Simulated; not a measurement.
## Li8Nb7O24: one change and its effect

System: Li8Nb7O24 (defect cell, 39 atoms in the cell, total charge −2).
Method of the first run: DFT PBE, scalar-relativistic, plane waves, PAW, spin-polarised.

The structure derives from an entry of the Crystallography Open Database. Text and figures count atoms from 1; the logs count them from 0 in places.

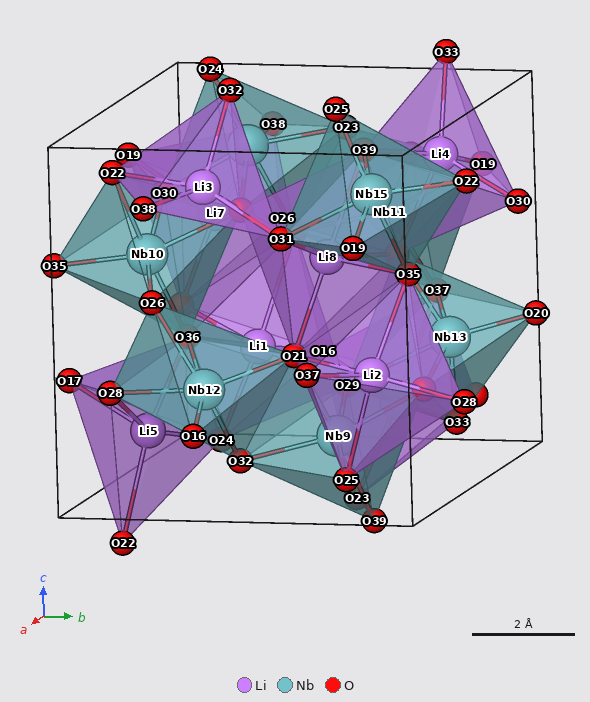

Figure 1. The structure as given in the input (polyhedral view of the cell of the calculation, seen slightly off an axis; polyhedra are completed across the faces of the cell; atoms are numbered from 1 in the order of the input).

## Input, the first run
```yaml
crystal:
  lattice:
    - [-5.212, -3.00915, 4.785333]
    - [5.212, -3.00915, 4.785333]
    - [0.0, 6.018299, 4.785333]
  atoms:
    - { symbol: Li, position: [0.3244203448, 0.3255483144, 0.3152534523] }
    - { symbol: Li, position: [0.8538388465, 0.8423521215, 0.3710499741] }
    - { symbol: Li, position: [0.8413039482, 0.3753913136, 0.8650518127] }
    - { symbol: Li, position: [0.3585373127, 0.8688182267, 0.8547965739] }
    - { symbol: Li, position: [0.6356047579, 0.1242634987, 0.155082489] }
    - { symbol: Li, position: [0.1419509611, 0.6465750846, 0.1309344561] }
    - { symbol: Li, position: [0.138860756, 0.1464321625, 0.6285146116] }
    - { symbol: Li, position: [0.6332953492, 0.6435886687, 0.6349515849] }
    - { symbol: Nb, position: [0.6335718841, 0.6580556313, 0.1522601754] }
    - { symbol: Nb, position: [0.6525903562, 0.1424069307, 0.63514259] }
    - { symbol: Nb, position: [0.1478062561, 0.6401837939, 0.6455230548] }
    - { symbol: Nb, position: [0.8748020227, 0.3751224231, 0.3263121972] }
    - { symbol: Nb, position: [0.33310318, 0.872015669, 0.3555258003] }
    - { symbol: Nb, position: [0.3760769828, 0.332698546, 0.8706507026] }
    - { symbol: Nb, position: [0.8632024466, 0.8590080546, 0.8617904612] }
    - { symbol: O, position: [0.0916697777, 0.4214767057, 0.2509195235], spin: 0.2 }
    - { symbol: O, position: [0.5790855301, 0.8850623716, 0.2713681808] }
    - { symbol: O, position: [0.5944712891, 0.3883612993, 0.7466350605] }
    - { symbol: O, position: [0.094421789, 0.8886738396, 0.7691754841] }
    - { symbol: O, position: [0.2569553383, 0.0882180574, 0.4076212504], spin: 0.06 }
    - { symbol: O, position: [0.7538983882, 0.5872333546, 0.3951422778] }
    - { symbol: O, position: [0.7713634242, 0.0943835158, 0.8818033831] }
    - { symbol: O, position: [0.2508192029, 0.564486036, 0.8960710659], spin: 0.35 }
    - { symbol: O, position: [0.4246160125, 0.2506102948, 0.0852417975], spin: 0.2 }
    - { symbol: O, position: [0.8865388209, 0.7737854191, 0.094636304] }
    - { symbol: O, position: [0.8986806124, 0.2437189113, 0.5626254493], spin: 0.39 }
    - { symbol: O, position: [0.3813070502, 0.7466753584, 0.5876340831] }
    - { symbol: O, position: [0.8691816215, 0.1073011141, 0.308758262], spin: 0.99 }
    - { symbol: O, position: [0.407640182, 0.6039604578, 0.2362127527], spin: 0.22 }
    - { symbol: O, position: [0.4218265743, 0.1080550607, 0.7478266108] }
    - { symbol: O, position: [0.9146961521, 0.6194180071, 0.7473916994] }
    - { symbol: O, position: [0.7536051164, 0.4266367918, 0.1074816738] }
    - { symbol: O, position: [0.2706289155, 0.8606103689, 0.1109321846], spin: 0.62 }
    - { symbol: O, position: [0.2316245842, 0.4044081996, 0.606571522], spin: 0.34 }
    - { symbol: O, position: [0.737836309, 0.9100697893, 0.6183505755] }
    - { symbol: O, position: [0.6087647571, 0.2327437398, 0.4042404761], spin: 0.32 }
    - { symbol: O, position: [0.0998560803, 0.7505534285, 0.4245371629] }
    - { symbol: O, position: [0.1097828207, 0.3049989883, 0.8663699763], spin: 1.0 }
    - { symbol: O, position: [0.6110831075, 0.7469335962, 0.9206100242] }
magnetization:
  spin_polarized: true
total_charge: -2
basis:
  ecutwfc: 420
  fft_grid_basis: typed
kpoints:
  mp_grid: { grid: [3, 3, 3] }
hamiltonian:
  xc: pbe
  pseudopotentials: { kind: paw }
scf:
  occupations: { method: gaussian, width: 0.05 }
output:
  forces: true
  stress: false
  eigenvalues: true
  bader: true
  write_density: true
  volumetric_format: npy
  populations: true
```

Command:
```bash
dft run input.yaml --threads 4 --pin off --max-ram 10240MiB --backend cpu --events-out ev --progress --plain --runs-dir out
```

Hardware: 4 threads of Intel Xeon @ 2.50GHz (Skylake/Cascade Lake), 32 GiB of memory available, shared host.

## Output, shortened to warnings, some set-up lines, iterations and results (the first run)
```
Basis set: ecut = 420 eV, 8769 PW (Γ), exchange–correlation on 108×108×108 points (8 copies of the dense FFT grid, shifted against one another)
Symmetry: 1 space group operations
k-points: 14 of 27 (time reversal used)
Initial density: superposition of atomic densities (chi_scale 0.1, normalization cell, long waves kept (reshape's long-wave potential 0.23 eV rms))
[...]
SCF iter   1: F=—  HF=-47123.021280 eV  |F-HF|=—  |Δ(HF+E_count)|=         —  Δρ=4.13e-2 (↑3.71e-2 ↓4.13e-2)  dr2=2.76e1  dr2_m=7.17e-1  M=3.000 μB ∫|m|=3.404 μB  β_m=0.30  …
SCF iter   2: F=—  HF=-47123.472733 eV  |F-HF|=—  |Δ(HF+E_count)|=   4.51e-1  Δρ=2.55e-2 (↑2.00e-2 ↓2.55e-2)  dr2=6.77e0  dr2_m=3.63e-1  M=3.000 μB ∫|m|=3.357 μB  β_m=0.41  …
SCF iter   3: F=—  HF=-47132.335789 eV  |F-HF|=—  |Δ(HF+E_count)|=    8.86e0  Δρ=1.61e-2 (↑1.24e-2 ↓1.61e-2)  dr2=2.79e0  dr2_m=1.11e-1  M=3.000 μB ∫|m|=3.319 μB  β_m=0.71  …
SCF iter   4: F=—  HF=-47136.296277 eV  |F-HF|=—  |Δ(HF+E_count)|=    3.96e0  Δρ=6.64e-3 (↑5.51e-3 ↓6.64e-3)  dr2=7.65e-1  dr2_m=2.65e-2  M=3.000 μB ∫|m|=3.316 μB  β_m=0.78  …
SCF iter   5: F=—  HF=-47136.297333 eV  |F-HF|=—  |Δ(HF+E_count)|=   1.06e-3  Δρ=3.29e-3 (↑2.55e-3 ↓3.29e-3)  dr2=2.94e-1  dr2_m=8.40e-3  M=3.000 μB ∫|m|=3.321 μB  β_m=0.84  …
[... 16 lines ...]
SCF iter  22: F=—  HF=-47136.257986 eV  |F-HF|=—  |Δ(HF+E_count)|=   2.15e-8  Δρ=4.84e-6 (↑1.04e-6 ↓4.84e-6)  dr2=1.56e-7  dr2_m=2.09e-8  M=3.000 μB ∫|m|=3.327 μB  β_m=0.87  …
SCF iter  23: F=—  HF=-47136.257986 eV  |F-HF|=—  |Δ(HF+E_count)|=   3.41e-9  Δρ=5.01e-6 (↑7.59e-7 ↓5.01e-6)  dr2=1.59e-7  dr2_m=2.63e-8  M=3.000 μB ∫|m|=3.327 μB  β_m=0.86  …
SCF iter  24: F=—  HF=-47136.257986 eV  |F-HF|=—  |Δ(HF+E_count)|=   2.07e-9  Δρ=4.47e-6 (↑4.62e-7 ↓4.47e-6)  dr2=1.30e-7  dr2_m=2.11e-8  M=3.000 μB ∫|m|=3.327 μB  β_m=0.93  …
SCF iter  25: F=-47136.257986 eV  HF=-47136.257986 eV  |F-HF|=1.29e-8  |Δ(HF+E_count)|=   2.36e-9  Δρ=1.55e-6 (↑4.54e-7 ↓1.55e-6)  dr2=1.61e-8  dr2_m=2.29e-9  M=3.000 μB …
SCF 1 converged in 25 iterations: F = -47136.257986 eV  dr2 = 1.61e-8
SCF converged after 25 iterations
Magnetization: 3.0000 μB (132.0000 up, 129.0000 down)
Absolute magnetization: 3.3295 μB (∫|ρ↑−ρ↓|, with the PAW one-centre terms)
Spin contamination: 0.0185 ħ² per cell (⟨S²⟩ above its minimum at these occupations)
Per-site moments (μB) at R_I (Å): [(0.0009899998525861283, 0.8106253549855982), (-0.0009552755774855234, 0.8360818673269903), (-0.0008463823681355441, 0.8205348912339643), (-0.0006391802032957315, 0.8363168344666522), (-0.0003373224477354, 0.789715551068449), (-0.00019268171984334378, …
Free energy (F): -47136.257986 eV
Harris-Foulkes:  -47136.257986 eV  (|F-HF|=1.29e-8)
Internal energy: -47136.244463 eV  (E = F + TS)
E sigma→0 (E₀):  -47136.251224 eV
Entropy (-TS):   -0.013523 eV (-0.347 meV/atom)
Fermi energy:    6.737480 eV
--- Per-component energies (eV) ---
  E_band       = -2293.020943
  E_kinetic    = 7166.701685
  E_local      = -18825.300997  (includes V_loc(G=0)·N_el)
  E_nonlocal   = 1698.821720
  E_hartree    = 6627.278616
  E_xc         = -3107.944791
  E_vxc        = -3888.303545  (∫ρ·V_xc dr)
  E_paw        = -25465.477190  (= ΣΔE_a)
  E_vpaw       = -1699.555742  (= ΣTr[D̂ρ^β])
  E_aug_tail   = 0.058862  (compensation charges beyond the density's cutoff)
[...]
```

For the second run the input was changed thus:
```diff
-total_charge: -2
```

What does this change do to the results?

The total energies belong to different systems, so their difference says nothing on which is more stable or more accurate. A gap of 0.49 eV opens on the mesh, where the first run has none. The net moment of the cell goes from 3.00 to 5.00 μB. The largest force goes from 2.578 to 0.040 eV/Å. A charged cell is computed with a uniform neutralising background, so its energy and pressure depend on the cell and aren't those of a real crystal. The SCF takes 17 iterations against 25.

## Output, shortened to warnings, some set-up lines, iterations and results (the second run)
```
Basis set: ecut = 420 eV, 8769 PW (Γ), exchange–correlation on 108×108×108 points (8 copies of the dense FFT grid, shifted against one another)
Symmetry: 1 space group operations
k-points: 14 of 27 (time reversal used)
Initial density: superposition of atomic densities (chi_scale 0.1, normalization cell, long waves kept (reshape's long-wave potential 0.23 eV rms))
[...]
SCF iter   1: F=—  HF=-47141.866618 eV  |F-HF|=—  |Δ(HF+E_count)|=         —  Δρ=5.23e-2 (↑3.94e-2 ↓5.23e-2)  dr2=3.88e1  dr2_m=1.30e0  M=5.000 μB ∫|m|=5.438 μB  β_m=0.30  …
SCF iter   2: F=—  HF=-47138.934368 eV  |F-HF|=—  |Δ(HF+E_count)|=    2.93e0  Δρ=3.13e-2 (↑2.17e-2 ↓3.13e-2)  dr2=1.00e1  dr2_m=7.36e-1  M=5.000 μB ∫|m|=5.403 μB  β_m=0.42  …
SCF iter   3: F=—  HF=-47145.828862 eV  |F-HF|=—  |Δ(HF+E_count)|=    6.89e0  Δρ=1.55e-2 (↑1.31e-2 ↓1.55e-2)  dr2=2.46e0  dr2_m=1.66e-1  M=5.000 μB ∫|m|=5.398 μB  β_m=0.67  …
SCF iter   4: F=—  HF=-47149.097383 eV  |F-HF|=—  |Δ(HF+E_count)|=    3.27e0  Δρ=5.71e-3 (↑5.17e-3 ↓5.71e-3)  dr2=4.58e-1  dr2_m=8.53e-3  M=5.000 μB ∫|m|=5.462 μB  β_m=0.69  …
SCF iter   5: F=—  HF=-47149.071104 eV  |F-HF|=—  |Δ(HF+E_count)|=   2.63e-2  Δρ=2.93e-3 (↑2.60e-3 ↓2.93e-3)  dr2=1.59e-1  dr2_m=3.72e-3  M=5.000 μB ∫|m|=5.484 μB  β_m=0.69  …
[... 8 lines ...]
SCF iter  14: F=—  HF=-47149.076815 eV  |F-HF|=—  |Δ(HF+E_count)|=   7.96e-8  Δρ=4.75e-6 (↑4.24e-6 ↓4.75e-6)  dr2=3.55e-7  dr2_m=1.12e-8  M=5.000 μB ∫|m|=5.512 μB  β_m=0.75  …
SCF iter  15: F=—  HF=-47149.076815 eV  |F-HF|=—  |Δ(HF+E_count)|=   9.88e-8  Δρ=3.10e-6 (↑2.41e-6 ↓3.10e-6)  dr2=1.16e-7  dr2_m=3.02e-9  M=5.000 μB ∫|m|=5.512 μB  β_m=0.66  …
SCF iter  16: F=—  HF=-47149.076815 eV  |F-HF|=—  |Δ(HF+E_count)|=   1.52e-8  Δρ=1.66e-6 (↑6.79e-7 ↓1.66e-6)  dr2=1.79e-8  dr2_m=3.05e-9  M=5.000 μB ∫|m|=5.512 μB  β_m=0.83  …
SCF iter  17: F=-47149.076815 eV  HF=-47149.076815 eV  |F-HF|=6.06e-9  |Δ(HF+E_count)|=   1.44e-8  Δρ=8.47e-7 (↑8.06e-7 ↓8.47e-7)  dr2=1.16e-8  dr2_m=1.33e-10  M=5.000 μB …
SCF 1 converged in 17 iterations: F = -47149.076815 eV  dr2 = 1.16e-8
SCF converged after 17 iterations
Magnetization: 5.0000 μB (132.0000 up, 127.0000 down)
Absolute magnetization: 5.5148 μB (∫|ρ↑−ρ↓|, with the PAW one-centre terms)
Spin contamination: 0.0339 ħ² per cell (⟨S²⟩ above its minimum at these occupations)
Per-site moments (μB) at R_I (Å): [(0.001533930559798086, 0.8106253549855982), (-0.0012191979777488049, 0.8360818673269903), (-0.0008626813625582058, 0.8205348912339643), (-0.0005275415764487758, 0.8363168344666522), (0.0008009141847768636, 0.789715551068449), (-0.0007802732639193408, …
Free energy (F): -47149.076815 eV
Harris-Foulkes:  -47149.076815 eV  (|F-HF|=6.06e-9)
Internal energy: -47149.076815 eV  (E = F + TS)
E sigma→0 (E₀):  -47149.076815 eV
Fermi energy:    5.823132 eV
--- Per-component energies (eV) ---
  E_band       = -2322.858754
  E_kinetic    = 7127.597684
  E_local      = -18796.151712  (includes V_loc(G=0)·N_el)
  E_nonlocal   = 1694.795280
  E_hartree    = 6602.852577
  E_xc         = -3087.105829
  E_vxc        = -3860.820818  (∫ρ·V_xc dr)
  E_paw        = -25460.740909  (= ΣΔE_a)
  E_vpaw       = -1694.045187  (= ΣTr[D̂ρ^β])
  E_aug_tail   = 0.058463  (compensation charges beyond the density's cutoff)
  E_ewald      = -15230.382369
  E_smearing   = -0.000000  (= −TS)
[...]
```

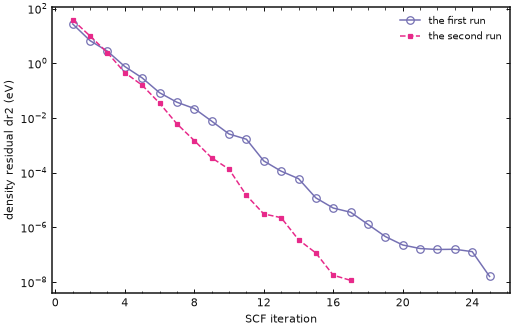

Figure 2. Convergence of the two runs: density residual dr2 against the SCF iteration. The first run takes 25 iterations in all, and the second run takes 17.

## The two runs side by side

| quantity | the first run | the second run |
| --- | --- | --- |
| outcome | converged | converged |
| free energy per atom (eV) | −1208.6220 | −1208.9507 |
| gap on the mesh (eV) | 0.00 | 0.49 |
| net moment of the cell (μB) | 3.00 | 5.00 |
| absolute moment of the cell (μB) | 3.33 | 5.51 |
| largest force (eV/Å) | 2.578 | 0.040 |
| SCF iterations | 25 | 17 |
| irreducible k-points | 14 | 14 |
| plane waves at Γ | 8769 | 8769 |
| wall time (shared host) | 5.4 min | 4.4 min |
